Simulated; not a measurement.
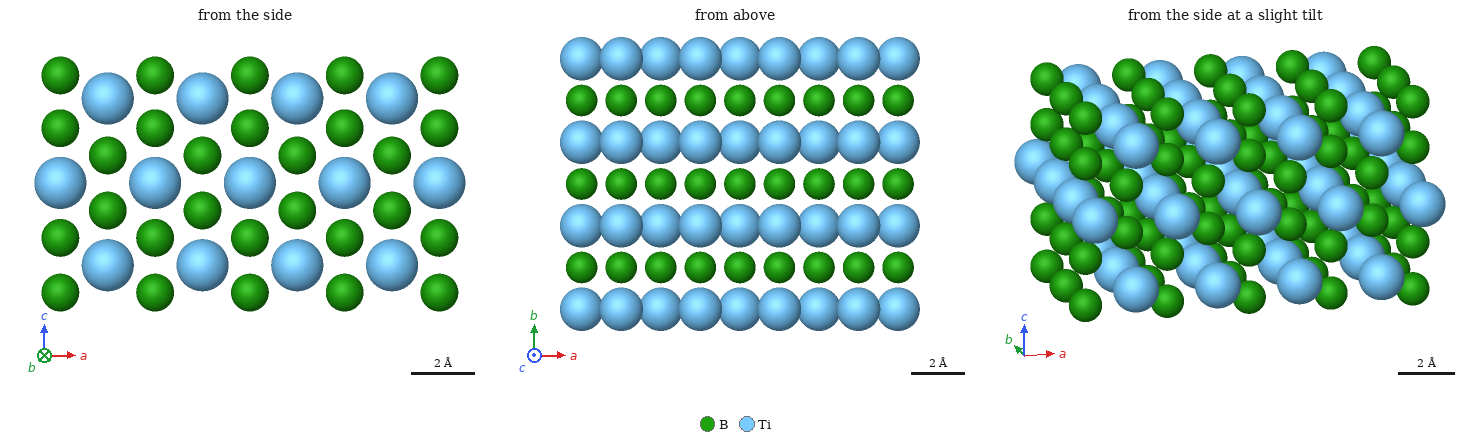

A spheres-only picture of a periodic slab, seen from the side, from above and from the side at a slight tilt. The surface normal points up in side views; the vacuum is left out. 4×3 cells are drawn in the plane, with atoms at the edges repeated.

The cell holds 3 Ti, 6 B. The slab was cut from bulk TiB2 (P6/mmm).

Which atoms form the outer planes?

Answer. The top face ends in B, the bottom face in B. The two faces are alike.

Estimate the thickness.

Answer. About 7 Å from the lowest to the highest atom.

What is the stacking of atomic planes, top to bottom?

Answer. Nine planes: B / Ti / B / B / Ti / B / B / Ti / B.

Which (hkl) is this?

Answer. (1 0 0).

Results below were computed with DFT PBEsol, scalar-relativistic, plane waves, PAW; the settings were a basis cut at 420 eV, a 10×9×1 k-point grid, Gaussian smearing of 0.1 eV, no spin polarisation.

State the work functions.

Answer. 5.61 eV at the top and 5.65 eV at the bottom.

Provenance: a structure based on an entry of the Crystallography Open Database, from which, or from its relaxed cell, a slab was cut. The atoms were relaxed in a fixed cell with the program, DFT PBEsol, scalar-relativistic, plane waves, PAW, but for four held in place.

Some atoms or directions were held in place while the rest relaxed, and force components of up to 1.1 eV/Å remain.

The PBEsol relaxation behind this (9 atoms in its input) took 2 min on one thread (processor not recorded). Launch command: `dft run input.yaml --threads 1 --pin off --max-ram 3072MiB --backend cpu --events-out ev --progress --plain --runs-dir out`. The program was a development build.
